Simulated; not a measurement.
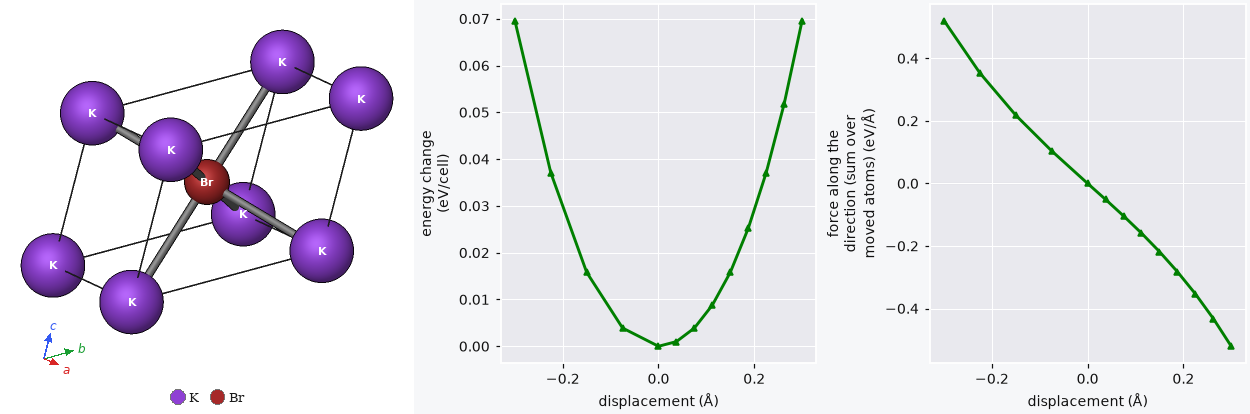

The figure shows the energy change and force along the direction (sum over moved atoms) against displacement for KBr, space group Fm-3m (No. 225). The cell is drawn beside the plot.

Starting cell:
```xyz
2
Lattice="0.0000 3.2925 3.2925 3.2925 0.0000 3.2925 3.2925 3.2925 0.0000" Properties=species:S:1:pos:R:3 pbc="T T T"
K     0.0000    0.0000    0.0000
Br    3.2925    3.2925    3.2925
```

Method: all atoms of one element of a crystal moved along a line, all else fixed, by plane-wave density functional theory with PAW datasets, free energies less that of the undisturbed cell; scalar-relativistic. Level: r2SCAN, no spin polarisation.

```json
{"setting": "wave cutoff", "value": "500 eV"}
{"setting": "k mesh", "value": "6×6×6"}
{"setting": "occupations", "value": "Gaussian"}
{"setting": "smearing width", "value": "0.05 eV"}
{"setting": "k shift", "value": "(0, 0, 0) (mesh steps)"}
{"setting": "start", "value": "as given"}
{"setting": "moved element", "value": "K"}
{"setting": "direction", "value": "(0, 0, -1) (Cartesian unit vector)"}
```

The points at displacement −0.225, −0.075, 0.15 and 0.3 follow from computed ones by symmetry.

Question: Is the given structure stable along this path?

Answer: Yes: the energy rises on both sides of the starting structure, which is therefore a minimum along this path.

Question: What does the force along the direction (sum over moved atoms) do across the range?

Answer: It falls from 0.52 eV/Å at displacement −0.3000 Å to −0.52 eV/Å at 0.3000 Å, and changes sign near 0.000 Å.

Caveats: reference crystal is not relaxed.

The computed values:

| displacement (Å) | energy change (eV/cell) | force along the direction (sum over moved atoms) (eV/Å) |
| --- | --- | --- |
| −0.3000 | 0.0696 | 0.52 |
| −0.2250 | 0.0371 | 0.35 |
| −0.1500 | 0.0158 | 0.22 |
| −0.0750 | 0.0039 | 0.10 |
| 0.0000 | 0.0000 | 0.00 |
| 0.0375 | 0.0010 | −0.05 |
| 0.0750 | 0.0039 | −0.10 |
| 0.1125 | 0.0088 | −0.16 |
| 0.1500 | 0.0158 | −0.22 |
| 0.1875 | 0.0252 | −0.28 |
| 0.2250 | 0.0371 | −0.35 |
| 0.2625 | 0.0518 | −0.43 |
| 0.3000 | 0.0696 | −0.52 |

Run times: 8 of the runs behind this (r2SCAN single point; inputs of 2 atoms) took 6.9 to 7.1 s of wall time each (median 7.1 s), on one thread of Arm Neoverse N1 or Arm Neoverse V1. Launch command of the longest: `dft run input.yaml --threads 1 --pin off --max-ram 2560MiB --backend cpu --events-out ev --progress --plain --runs-dir out`. The hosts were shared, so the times are rough. The program was a development build.
